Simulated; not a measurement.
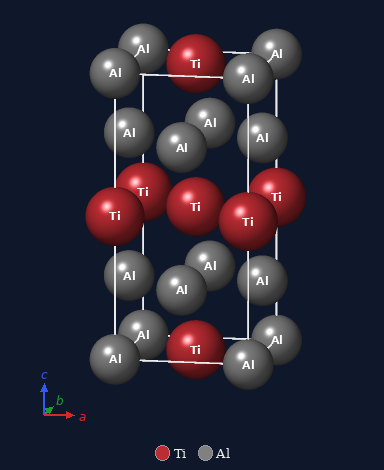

Spheres-only model, viewed slightly off an axis. The conventional unit cell is drawn as a box. Cell: a = 3.819 Å, b = 3.819 Å, c = 8.155 Å, α = 90.00°, β = 90.00°, γ = 90.00°.

- The stoichiometry is Ti₃Al₅.
- The atoms follow space group P4/mmm (No. 123); the Bravais lattice is primitive tetragonal.
- Content of the cell: 3 Ti, 5 Al (Z = 1).
- Ti takes three kinds of site: 1b with eight Al and four Ti in a cuboctahedral arrangement (about 2.8 Å to Al, 2.7 Å to Ti); 1c with twelve Al in a cuboctahedral arrangement at about 2.7 to 2.8 Å; 1d with eight Al and four Ti in a cuboctahedral arrangement (about 2.8 Å to Al, 2.7 Å to Ti). Al takes two kinds of site: 4i with six Ti and six Al in a cuboctahedral arrangement (about 2.8 Å to Ti, 2.7 to 2.8 Å to Al); 1a with eight Al and four Ti in a cuboctahedral arrangement (about 2.8 Å to Al, 2.7 Å to Ti).

It derives from a structure listed in the Materials Project. The cell was then strained or its atoms displaced on purpose. It was relaxed at fixed volume with the program, DFT r2SCAN, scalar-relativistic, plane waves, PAW.

At this level of theory the run's own cell isn't at rest (compressed, at 8 GPa), so its distances can differ from those at equilibrium, the more so the softer the solid.

Cost: the r2SCAN fixed-volume relaxation behind this (8 atoms in its input) needed 2.4 min on 2 threads of Intel Xeon at 2.5 GHz (Skylake/Cascade Lake), with a peak memory of 0.8 GiB. Launch command: `dft run input.yaml --threads 2 --pin off --max-ram 5120MiB --backend cpu --events-out ev --progress --plain --runs-dir out`. The host was shared, and the program was a development build.
